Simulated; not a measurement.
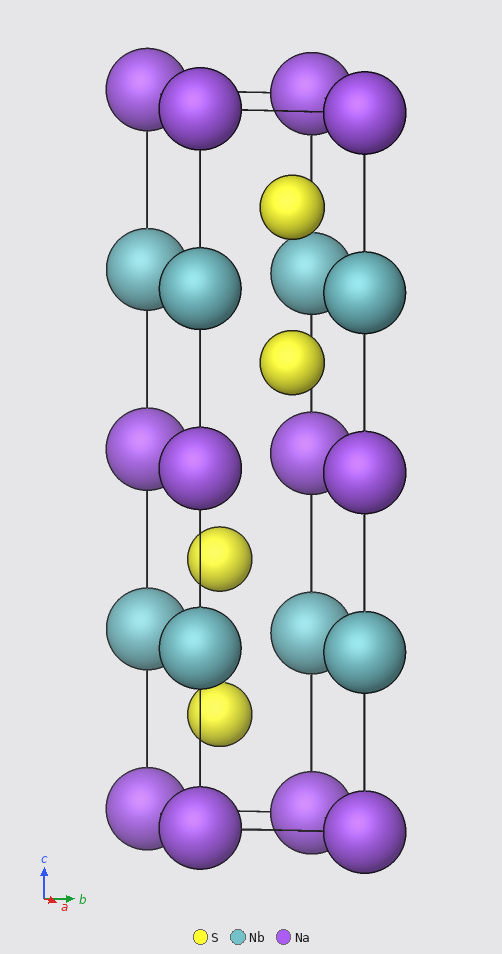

Structure drawing (spheres-only), viewed slightly off an axis. The edges of the simulation cell are marked.

```xyz
8
Lattice="1.7005 2.9453 0.0000 -1.7005 2.9453 0.0000 0.0000 0.0000 14.6707" Properties=species:S:1:pos:R:3 pbc="T T T"
S    -0.0002    1.9636    2.0832
S    -0.0002    3.9270    9.4186
S    -0.0002    1.9636    5.2521
S     0.0000    3.9273   12.5875
Nb    0.0000    0.0000    3.6677
Nb    0.0000    0.0000   11.0030
Na    0.0000    0.0000    0.0000
Na    0.0000    0.0000    7.3354
```

Level of theory: DFT, PAW plane waves, r2SCAN. Settings were a basis cut at 500 eV, the zone sampled with 9×9×2 points, cold smearing of 0.12 eV, no spin polarisation.

How are the electrons shared out in a Bader analysis?

Answer. Na +0.85 e; Nb +1.52 e; S -1.19 e.

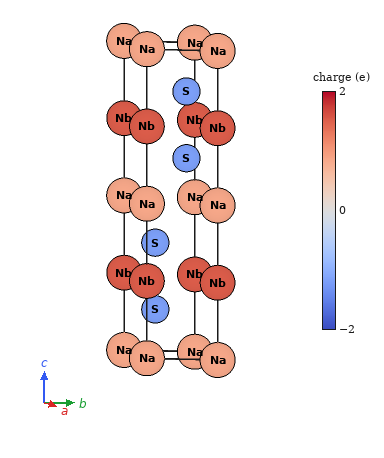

The atoms coloured by those charges.

The model is a structure as deposited in the Crystallography Open Database, scaled to 103.2 % of the listed volume; its atoms and cell weren't optimised. The program was used for an electronic-structure calculation on it.

Time and hardware: the run behind this (8 atoms in its input) took 73 s on one thread of Arm Neoverse V2. Command: `dft run input.yaml --threads 1 --pin off --max-ram 2560MiB --backend cpu --events-out ev --progress --plain --runs-dir out`. The host was shared, and the program was a development build.
